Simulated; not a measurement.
## Run report: Si$_{12}$HO$_{24}$, molecular dynamics (part 2 of 2)

Continued. System: Si$_{12}$HO$_{24}$ (defect cell, 37 atoms in the cell). Method: DFT PBEsol, scalar-relativistic, plane waves, PAW, PAW set soft_1, spin-polarised; cutoff 420 eV, 2×2×1 k-mesh, Fermi–Dirac smearing of 0.05 eV, collinear spins. The structure derives from an entry of the Crystallography Open Database. It belongs to a series of runs on one base structure; here: dynamics from the start.

**The program's output, continued**
```
md step    43: t =    21.50 fs  T =   764.6 K  F+E_penalty+E_count = -20968.00188112 eV  E_kin = 3.656708 eV  (7 SCF iters)
md step    44: t =    22.00 fs  T =   783.5 K  F+E_penalty+E_count = -20967.97025265 eV  E_kin = 3.747172 eV  (7 SCF iters)
md step    45: t =    22.50 fs  T =   811.9 K  F+E_penalty+E_count = -20967.94840718 eV  E_kin = 3.883102 eV  (7 SCF iters)
md step    46: t =    23.00 fs  T =   819.9 K  F+E_penalty+E_count = -20967.91783985 eV  E_kin = 3.921169 eV  (7 SCF iters)
md step    47: t =    23.50 fs  T =   828.8 K  F+E_penalty+E_count = -20967.88562216 eV  E_kin = 3.963918 eV  (7 SCF iters)
md step    48: t =    24.00 fs  T =   820.7 K  F+E_penalty+E_count = -20967.86650055 eV  E_kin = 3.925165 eV  (7 SCF iters)
md step    49: t =    24.50 fs  T =   830.5 K  F+E_penalty+E_count = -20967.85620533 eV  E_kin = 3.971976 eV  (7 SCF iters)
md step    50: t =    25.00 fs  T =   855.6 K  F+E_penalty+E_count = -20967.84984710 eV  E_kin = 4.091968 eV  (7 SCF iters)
md step    51: t =    25.50 fs  T =   846.2 K  F+E_penalty+E_count = -20967.84611388 eV  E_kin = 4.047193 eV  (7 SCF iters)
md step    52: t =    26.00 fs  T =   874.9 K  F+E_penalty+E_count = -20967.85071129 eV  E_kin = 4.184500 eV  (7 SCF iters)
md step    53: t =    26.50 fs  T =   828.8 K  F+E_penalty+E_count = -20967.86167067 eV  E_kin = 3.963853 eV  (7 SCF iters)
md step    54: t =    27.00 fs  T =   871.0 K  F+E_penalty+E_count = -20967.87866736 eV  E_kin = 4.165573 eV  (7 SCF iters)
md step    55: t =    27.50 fs  T =   881.8 K  F+E_penalty+E_count = -20967.89823127 eV  E_kin = 4.217360 eV  (7 SCF iters)
md step    56: t =    28.00 fs  T =   912.6 K  F+E_penalty+E_count = -20967.91996938 eV  E_kin = 4.364729 eV  (7 SCF iters)
md step    57: t =    28.50 fs  T =   869.4 K  F+E_penalty+E_count = -20967.94231797 eV  E_kin = 4.158106 eV  (7 SCF iters)
md step    58: t =    29.00 fs  T =   910.2 K  F+E_penalty+E_count = -20967.95900506 eV  E_kin = 4.352971 eV  (7 SCF iters)
md step    59: t =    29.50 fs  T =   929.1 K  F+E_penalty+E_count = -20967.96593339 eV  E_kin = 4.443327 eV  (7 SCF iters)
md step    60: t =    30.00 fs  T =   948.8 K  F+E_penalty+E_count = -20967.96515720 eV  E_kin = 4.537685 eV  (7 SCF iters)
md step    61: t =    30.50 fs  T =   962.4 K  F+E_penalty+E_count = -20967.95714508 eV  E_kin = 4.602808 eV  (7 SCF iters)
md step    62: t =    31.00 fs  T =   962.8 K  F+E_penalty+E_count = -20967.94450943 eV  E_kin = 4.604604 eV  (7 SCF iters)
md step    63: t =    31.50 fs  T =   975.7 K  F+E_penalty+E_count = -20967.92846063 eV  E_kin = 4.666463 eV  (7 SCF iters)
md step    64: t =    32.00 fs  T =   979.2 K  F+E_penalty+E_count = -20967.91284971 eV  E_kin = 4.682940 eV  (7 SCF iters)
md step    65: t =    32.50 fs  T =   975.5 K  F+E_penalty+E_count = -20967.89440264 eV  E_kin = 4.665460 eV  (7 SCF iters)
md step    66: t =    33.00 fs  T =   972.4 K  F+E_penalty+E_count = -20967.86761018 eV  E_kin = 4.650446 eV  (7 SCF iters)
md step    67: t =    33.50 fs  T =   999.5 K  F+E_penalty+E_count = -20967.84881906 eV  E_kin = 4.780169 eV  (7 SCF iters)
md step    68: t =    34.00 fs  T =  1067.4 K  F+E_penalty+E_count = -20967.83637248 eV  E_kin = 5.104895 eV  (7 SCF iters)
md step    69: t =    34.50 fs  T =  1026.4 K  F+E_penalty+E_count = -20967.82353500 eV  E_kin = 4.908984 eV  (7 SCF iters)
md step    70: t =    35.00 fs  T =  1008.6 K  F+E_penalty+E_count = -20967.82210674 eV  E_kin = 4.823511 eV  (7 SCF iters)
md step    71: t =    35.50 fs  T =  1015.6 K  F+E_penalty+E_count = -20967.83411008 eV  E_kin = 4.857106 eV  (7 SCF iters)
md step    72: t =    36.00 fs  T =  1024.4 K  F+E_penalty+E_count = -20967.85016334 eV  E_kin = 4.899410 eV  (7 SCF iters)
md step    73: t =    36.50 fs  T =  1060.6 K  F+E_penalty+E_count = -20967.87029569 eV  E_kin = 5.072656 eV  (7 SCF iters)
md step    74: t =    37.00 fs  T =  1085.5 K  F+E_penalty+E_count = -20967.90502961 eV  E_kin = 5.191592 eV  (7 SCF iters)
md step    75: t =    37.50 fs  T =  1116.4 K  F+E_penalty+E_count = -20967.94864394 eV  E_kin = 5.339478 eV  (7 SCF iters)
md step    76: t =    38.00 fs  T =  1125.3 K  F+E_penalty+E_count = -20967.98579913 eV  E_kin = 5.381657 eV  (7 SCF iters)
md step    77: t =    38.50 fs  T =  1092.2 K  F+E_penalty+E_count = -20968.01417161 eV  E_kin = 5.223667 eV  (7 SCF iters)
preconditioner: auto → Resta (q_TF=auto, 2.367 Å⁻¹)  ε∞=3.2  [insulator: Δε(μ)=2.466 eV  Ē_g=16.468 eV  σ=0.050 eV  W_gap=1.00  n_scr=102 (ndim 8)  ℏωp=24.2 eV  f_vac=0.100  D(μ)=0.00/eV (n_scr^D=0)  ε∞_Penn≈3.2]
spin=Collinear: Resta preconditioning applied to the charge; magnetization (m = ρ↑ − ρ↓) channel mixes plain (no charge-response kernel on spin).
md step    78: t =    39.00 fs  T =  1105.8 K  F+E_penalty+E_count = -20968.03988469 eV  E_kin = 5.288834 eV  (7 SCF iters)
```

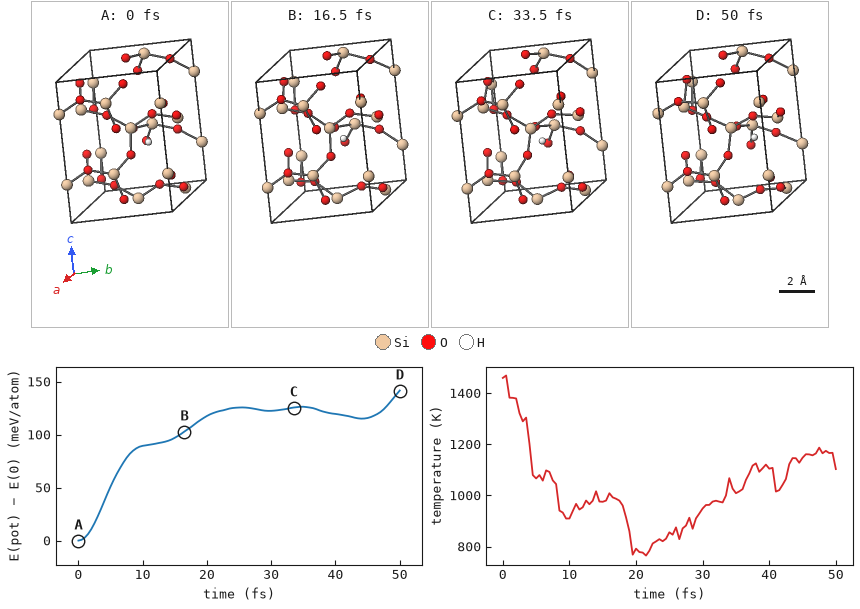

**Figure 1.** Frames of the molecular dynamics (ball-and-stick, simulation cell, seen slightly off an axis) above the curves, on which the letters mark them. The trajectory kept here has 101 frames over 50 fs. The temperature starts at 1459 K, ranges from 765 to 1469 K and averages 1040 K over the second half. The potential energy ends 141.6 meV/atom above its first value. With the common drift removed, the root-mean-square displacement is 0.27 Å, and H37 has moved furthest (0.80 Å).

```
pr
[...]
E sigma→0 (E₀):  -20967.255250 eV
Fermi energy:    5.246306 eV
--- Per-component energies (eV) ---
  E_band       = -816.421590
  E_kinetic    = 4672.206561
  E_local      = -11770.478031  (includes V_loc(G=0)·N_el)
  E_nonlocal   = 1536.158651
  E_hartree    = 4311.953896
  E_xc         = -2392.053993
  E_vxc        = -2782.426424  (∫ρ·V_xc dr)
  E_paw        = -9769.876733  (= ΣΔE_a)
  E_vpaw       = -1095.810811  (= ΣTr[D̂ρ^β])
  E_aug_tail   = 0.018967  (compensation charges beyond the density's cutoff)
  E_ewald      = -7556.410206
  E_core_change = 1.225638  (= ΣΔE_core)
  E_smearing   = -0.000000  (= −TS)
  E_closure    = -0.000000  (closes the sum)
  Σ components = -20967.255250   (vs F -20967.255250, Δ=0.00e0)
--- Forces (eV/Å), atoms counted from 1 ---
  atom   1  Si    -1.22229162    -2.44580764     1.88739503
  atom   2  Si    -4.54677442     1.10221668    -0.41894157
  atom   3  Si    -3.28339432     0.25941795    -2.98198801
  atom   4  O      0.94354171    -3.12680735    -1.73967445
  atom   5  O      4.29702287    -0.38634528    -2.38019760
  atom   6  O      1.16856036     2.37906348    -1.48850513
  atom   7  O     -0.26532734    -1.00156904     1.72304692
  atom   8  O      2.50817062     0.27272285     1.56610537
  atom   9  O      1.21626628     1.50596477     1.71352571
  atom  10  Si    -0.99671861     0.48405803    -1.72477046
  atom  11  Si     1.09312248    -5.62880440    -4.93515498
  atom  12  Si    -4.58932904     0.42672116     1.24893738
  atom  13  O     -1.93809052     0.12726634    -0.67537550
  atom  14  O     -0.49467466     1.39509755     0.22401378
  atom  15  O      0.71169315    -1.02044179    -0.35012017
  atom  16  O      0.69953014     0.78503648     0.66279933
  atom  17  O      5.27686950     0.82414649     3.74669167
  atom  18  O      1.49529926     3.34765975     2.30335812
  atom  19  Si    -2.25523752    -2.47138384    -0.55289551
  atom  20  Si    -0.20377918     0.34473417     0.18935661
  atom  21  Si    -2.30642938    -2.49524419    -0.81710314
  atom  22  O     -0.14679975     1.33805956     2.22822238
  atom  23  O      1.64582010     0.00052003     0.09881898
  atom  24  O      1.49283653     1.69707132    -1.93640571
  atom  25  O      2.48106173    -1.68157830     2.23089753
  atom  26  O      1.60614522     1.89608742     1.60320404
  atom  27  O      0.47977224     2.04851920    -0.70884990
  atom  28  Si     0.04357739     0.18579290    -0.47493497
  atom  29  Si    -3.43888291    -0.41742262    -0.12689041
  atom  30  Si     1.52448199     4.37134003     0.54832795
  atom  31  O     -1.18254495     0.33999414    -0.32914803
  atom  32  O     -0.61741290    -1.39781759    -0.29148087
  atom  33  O     -1.04652802    -1.86517669     0.42336168
  atom  34  O     -0.55907081    -0.02236755    -0.25925273
  atom  35  O      1.65378898    -0.81769273     0.23612173
  atom  36  O     -1.05929761    -0.35462084    -0.27297319
  atom  37  H     -0.18498624     0.00161294    -0.16947482
  max |Σ_I F_I| component: 4.70e-5 eV/Å
--- MD trajectory: 100 steps, t = 0.0 → 50.0 fs ---
  final state: T = 1102.9 K   F+E_penalty+E_count = -20967.25524970 eV   E_kin = 5.274710 eV
```

**Trajectory as extended XYZ (Å, eV, eV/Å), 3 of the 101 frames kept, from step=0 to step=100**
```
37
Lattice="-2.4585 4.2582 5.4100 4.9170 0.0000 5.4100 4.9170 8.5165 0.0000" Properties=species:S:1:pos:R:3:forces:R:3 step=0 time_fs=0.0 energy=-20972.49489 temperature=1459.5
Si    7.2301    8.5808    3.6067   -0.0042  -0.0045   0.0010
Si    3.8098    2.0573    7.2402   -0.0019  -0.0038  -0.0008
Si    1.3362    2.3352    0.0210    0.0006   0.0000   0.0033
O     6.3049    9.7452    4.2442    0.0005   0.0005  -0.0008
O     0.3780    1.8397    1.2293    0.0013  -0.0009   0.0003
O     0.7965    4.9029    7.8289    0.0003   0.0014  -0.0016
O     0.8295    3.7361    4.8043   -0.0007   0.0008  -0.0022
O     0.3658    6.8347    6.0181   -0.0006   0.0008  -0.0020
O     3.8293    3.1583    8.4314    0.0011   0.0000   0.0004
Si    4.7971    4.3027    3.5910   -0.0001   0.0063   0.0016
Si    6.2555    6.2817    7.1981    0.0026   0.0062   0.0058
Si    3.7892    6.5647   -0.0157   -0.0003  -0.0036  -0.0003
O     3.8272    5.4565    4.1873   -0.0002   0.0012   0.0008
O     2.8105    6.0201    1.1589   -0.0025   0.0005   0.0004
O     3.2610    9.1996    7.8301   -0.0009  -0.0050   0.0025
O     3.2727    7.9670    4.8030    0.0000   0.0008   0.0010
O     2.8066   11.0856    6.0090   -0.0004   0.0002  -0.0001
O     6.3562    7.4054    8.3646    0.0007  -0.0024  -0.0046
Si   -0.1357    4.3143    3.6355    0.0004  -0.0008   0.0013
Si    1.3430    6.2862    7.1925    0.0032  -0.0016  -0.0001
Si    3.7975    6.5489    5.3838    0.0016  -0.0007   0.0002
O     3.8150    5.4401    9.6977   -0.0006  -0.0020   0.0007
O     2.7969    5.9976    6.5393    0.0007   0.0013   0.0026
O     0.7942    4.9047    2.4434   -0.0003  -0.0011   0.0005
O     5.7049    3.7319    4.8155   -0.0001   0.0038   0.0033
O     5.2862    6.7733    5.9878   -0.0007   0.0008   0.0024
O     3.8683    3.1360    2.9645   -0.0019  -0.0001  -0.0009
Si    2.3569    8.5655    3.6047    0.0013  -0.0016  -0.0056
Si    3.7866   10.5937    7.2038   -0.0005   0.0025   0.0009
Si    1.3507    2.3369    5.4281   -0.0017  -0.0039   0.0001
O     6.3098    9.7174    9.6172   -0.0014  -0.0001  -0.0001
O     5.2718   10.3504    6.6062    0.0015  -0.0009   0.0008
O     3.3091    9.1615    2.4369   -0.0005   0.0012   0.0009
O     8.1605    7.9601    4.7815   -0.0011   0.0017  -0.0029
O     2.8277    2.5622    6.0511    0.0019   0.0016   0.0003
O     6.2625    7.4495    2.9721    0.0014   0.0000   0.0008
H     4.1033    7.0996    8.1160    0.0015   0.0016  -0.0096
37
Lattice="-2.4585 4.2582 5.4100 4.9170 0.0000 5.4100 4.9170 8.5165 0.0000" Properties=species:S:1:pos:R:3:forces:R:3 step=50 time_fs=25.0 energy=-20967.84985 temperature=855.6
Si    7.2675    8.5980    3.5596   -0.5324   0.8912   1.7255
Si    3.7144    2.0316    7.3653    2.7129   1.3431   0.6576
Si    1.2649    2.2089    0.1149   -0.9774   0.2645   0.0024
O     6.4963    9.8818    4.2353   -0.0364  -1.0705  -0.3355
O     0.3178    1.7630    1.3667    0.5645   0.7462  -1.3871
O     0.7955    4.7575    7.6669    0.1662   0.0165   1.1077
O     1.0387    3.7623    4.6065   -0.6823   0.3522   1.7658
O     0.2558    6.7048    6.0992    1.6692   0.1880   0.6031
O     3.7763    3.2506    8.5230    0.2745  -1.0147  -1.4696
Si    4.9426    4.1495    3.6504   -3.0802   1.3580  -0.6694
Si    6.3836    6.3381    7.1588   -2.3718  -2.2545  -3.3659
Si    3.7663    6.4587   -0.1803    1.9361   0.8478   2.1579
O     4.0067    5.4463    4.1855   -0.2644  -1.1888  -0.2748
O     2.8640    5.8215    1.0251   -0.3550   0.6310  -0.5616
O     3.2436    9.2513    7.9433    0.6574  -0.0496  -0.7665
O     3.4324    8.0433    4.8884   -2.3992   0.1341  -1.1999
O     2.8830   10.8816    5.7920   -1.6232   0.1736   1.8504
O     6.5597    7.3247    8.3193    1.8514   4.7752   3.3166
Si   -0.1088    4.4107    3.6647    0.9707  -1.0571  -2.1686
Si    1.3056    6.2430    7.2688    0.7199  -0.2578  -2.1615
Si    3.7575    6.5015    5.3391    2.5239   1.4808   1.0662
O     3.7500    5.4867    9.6036   -0.2373   0.6957   1.6159
O     2.7503    5.9597    6.4571   -1.5362   0.0883   1.2484
O     0.9417    5.0175    2.5409   -1.3908  -0.4599  -0.3031
O     5.8006    3.6709    4.8772    0.1867  -0.7040   1.0132
O     5.2463    6.9603    5.9945    1.4002  -1.8766   1.8055
O     3.7904    3.1089    3.0115    1.3609   0.2899   0.5230
Si    2.5469    8.6200    3.6092   -3.2135  -1.8976   1.9360
Si    3.6249   10.6462    7.2803    1.5052   0.0501  -3.1845
Si    1.2975    2.4378    5.4956    0.7348  -2.3913  -1.3374
O     6.4507   10.0146    9.2420    1.0328  -4.4010  -1.3860
O     5.1008   10.3425    6.5188    0.9394   1.1273   0.4666
O     3.6457    9.0837    2.6417    0.7317   1.0170  -2.1000
O     8.1951    7.8734    4.7284   -1.5544   2.1723  -0.7815
O     2.8626    2.3535    6.0538   -1.4568   0.8941   0.8011
O     6.1588    7.5848    2.9515   -0.3141  -0.7140  -0.3454
H     3.8687    7.3485    7.8908    0.0867  -0.1994   0.1354
37
Lattice="-2.4585 4.2582 5.4100 4.9170 0.0000 5.4100 4.9170 8.5165 0.0000" Properties=species:S:1:pos:R:3:forces:R:3 step=100 time_fs=50.0 energy=-20967.25525 temperature=1102.9
Si    7.2816    8.6747    3.5310   -1.2223  -2.4458   1.8874
Si    3.9061    2.0902    7.4213   -4.5468   1.1022  -0.4189
Si    1.3408    2.2808    0.1784   -3.2834   0.2594  -2.9820
O     6.3530    9.8992    4.1466    0.9435  -3.1268  -1.7397
O     0.4115    2.0784    1.4816    4.2970  -0.3863  -2.3802
O     0.8230    4.6345    7.6836    1.1686   2.3791  -1.4885
O     1.0434    3.7038    4.7018   -0.2653  -1.0016   1.7230
O     0.3516    6.7328    6.0093    2.5082   0.2727   1.5661
O     3.7346    3.2612    8.4704    1.2163   1.5060   1.7135
Si    4.8007    4.1809    3.6145   -0.9967   0.4841  -1.7248
Si    6.3072    6.2883    7.2668    1.0931  -5.6288  -4.9352
Si    3.8219    6.4028   -0.2913   -4.5893   0.4267   1.2489
O     4.1203    5.4537    4.3078   -1.9381   0.1273  -0.6754
O     2.7442    5.7505    0.8766   -0.4947   1.3951   0.2240
O     3.1069    9.3048    7.8363    0.7117  -1.0204  -0.3501
O     3.2551    7.8916    4.8802    0.6995   0.7850   0.6628
O     2.7125   10.8677    5.7997    5.2769   0.8241   3.7467
O     6.7018    7.2895    8.3136    1.4953   3.3477   2.3034
Si   -0.0726    4.3667    3.7711   -2.2552  -2.4714  -0.5529
Si    1.3463    6.1128    7.1790   -0.2038   0.3447   0.1894
Si    3.8771    6.5534    5.4549   -2.3064  -2.4952  -0.8171
O     3.7464    5.3688    9.7834   -0.1468   1.3381   2.2282
O     2.6976    5.9288    6.3950    1.6458   0.0005   0.0988
O     0.7521    4.9702    2.5916    1.4928   1.6971  -1.9364
O     5.5575    3.5993    4.8473    2.4811  -1.6816   2.2309
O     5.2905    6.6253    6.0685    1.6061   1.8961   1.6032
O     3.9399    2.7627    3.1310    0.4798   2.0485  -0.7088
Si    2.6440    8.5016    3.5588    0.0436   0.1858  -0.4749
Si    3.7585   10.6595    7.1693   -3.4389  -0.4174  -0.1269
Si    1.3367    2.2134    5.4615    1.5245   4.3713   0.5483
O     6.5060    9.6421    9.3119   -1.1825   0.3400  -0.3291
O     5.2489   10.5313    6.6645   -0.6174  -1.3978  -0.2915
O     3.8152    9.1594    2.6641   -1.0465  -1.8652   0.4234
O     8.1850    7.9033    4.6775   -0.5591  -0.0224  -0.2593
O     2.7025    2.3803    6.2948    1.6538  -0.8177   0.2361
O     6.2663    7.5479    2.9130   -1.0593  -0.3546  -0.2730
H     4.6099    7.4642    8.6655   -0.1850   0.0016  -0.1695
```

**Key numbers**

```tsv
quantity	value
outcome	finished
mean temperature over the second half	1040 K
trajectory	100 steps, 50 fs
ensemble	nvt_langevin
temperature in the input	1500.0 K
time step	0.5 fs
electrons treated	193
potential energy (free energy of the electrons) (last step)	−20967.2552 eV
Fermi energy (last step)	5.246 eV
net moment of the cell (last step)	1.00 μB
integrated absolute moment (last step)	1.04 μB
largest force (length of the vector) (last step)	7.565 eV/Å
wall time	21 min (CPU time 43 min)
peak memory	1.1 GiB
```

**Notes**

Warnings of the run: the PAW datasets were made with another functional. The k-point mesh may be coarse for a cell of this size, so the results may not be converged. So short a trajectory is not equilibrated. The logged temperature at the start can lie below the typed one, since it is counted over all degrees of freedom. The mean temperature stays far from the 1500 K of the thermostat over the second half: the run isn't equilibrated.

Hardware used: 2 threads of Arm Neoverse V2. The host was shared with other jobs. The program was a development build.
